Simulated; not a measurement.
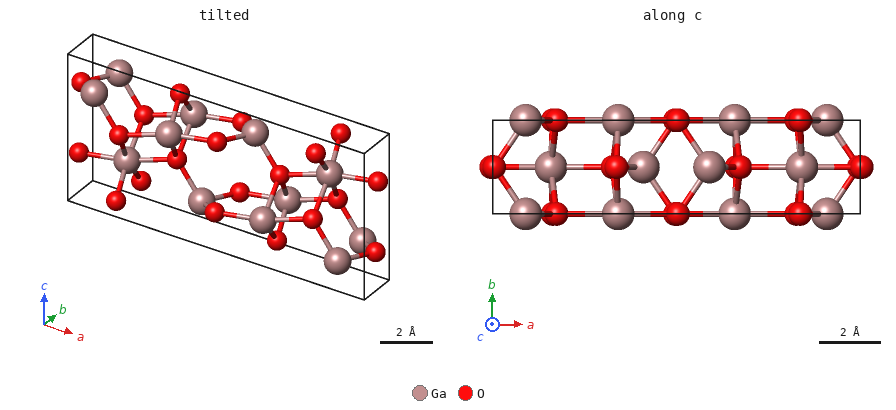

A ball-and-stick rendering, viewed slightly off an axis and along the c axis. The frame is the conventional unit cell; atoms at its boundary are shown with their periodic copies.

Ga2O3, space group C2/m (No. 12), a = 12.455 Å, b = 3.084 Å, c = 5.878 Å, α = 90.00°, β = 103.70°, γ = 90.00°. The model was built from a measured structure from the Crystallography Open Database. Earlier steps of the study may have refined or changed the cell and positions. An electronic-structure calculation with the program was run on it.

This one geometry was computed with an electronic-structure code (DFT, plane waves, PAW) at four levels of theory: r2SCAN, PBEsol, PBE and PBE with spin-orbit coupling.

Which level gives the highest pressure at this volume, and what does that say about its equilibrium volume?

Highest: PBE (0.0 GPa) and PBE with spin-orbit coupling (0.0 GPa), which points to the largest equilibrium volume. Lowest, with the smallest volume: r2SCAN (-8.0 GPa). Levels within 0.5 GPa of each other can't be told apart.

How does the band gap change with the level of theory?

PBEsol: a gap of 1.91 eV, indirect; PBE: a gap of 2.01 eV, indirect; PBE with spin-orbit coupling: a gap of 2.01 eV, indirect; r2SCAN: a gap of 2.65 eV, indirect.

Collect the results in a table.

| level | cutoff (eV) | k-mesh of the run's cell | gap (eV) | pressure (GPa) |
| --- | --- | --- | --- | --- |
| r2SCAN | 500 | 10×10×6 | 2.65 | -8.0 |
| PBEsol | 420 | 10×10×6 | 1.91 | -6.5 |
| PBE | 420 | 10×10×6 | 2.01 | 0.0 |
| PBE with spin-orbit coupling | 420 | 10×10×6 | 2.01 | 0.0 |

Gaps are taken on the k-mesh, the band path or extra points of each run.

Wall times with 10 atoms in the input: PBE single point, 2.6 min; PBEsol single point, 3 min; r2SCAN single point, 4.4 min; PBE single point with spin-orbit coupling, 6.9 min. They ran on 2 threads of Arm Neoverse V2. Launch command: `dft run input.yaml --threads 2 --pin off --max-ram 5120MiB --backend cpu --events-out ev --progress --plain --runs-dir out`. Each time covers all that its run computed. The hosts were shared, so the times are rough. The program was a development build.
